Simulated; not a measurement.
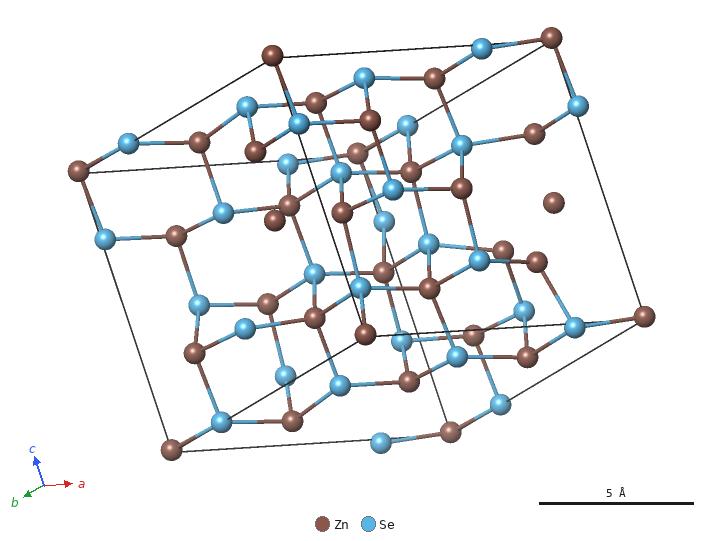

The figure gives a ball-and-stick picture of the atoms, viewed from a general direction. Thin lines show the simulation cell, with boundary atoms drawn in all their periodic places. Cell: a = 9.928 Å, b = 9.928 Å, c = 9.928 Å, α = 109.47°, β = 109.47°, γ = 109.47°.

- Chemical formula Zn17Se15.
- The lattice is face-centred orthorhombic and the space group Fmm2 (No. 42).
- It has 32 atoms to the cell (17 Zn, 15 Se).
- About every Se there are four Zn in a distorted tetrahedral arrangement at about 2.5 to 3.0 Å. Some metal-metal contacts may not be counted.
- The bonds build a three-dimensional framework; some Zn atoms stand without bonds in the drawing.

Source of the structure: a structure listed in the Materials Project, repeated into a supercell with a point defect put in. The atoms were relaxed in a fixed cell with the program, DFT PBE, scalar-relativistic, plane waves, PAW.

Cost: the PBE relaxation behind this (32 atoms in its input) needed 7.6 min on 4 threads of Intel Xeon Platinum 8259CL (Skylake/Cascade Lake), with a peak memory of 4.2 GiB. The host was shared, so the time is rough. The program was a development build.
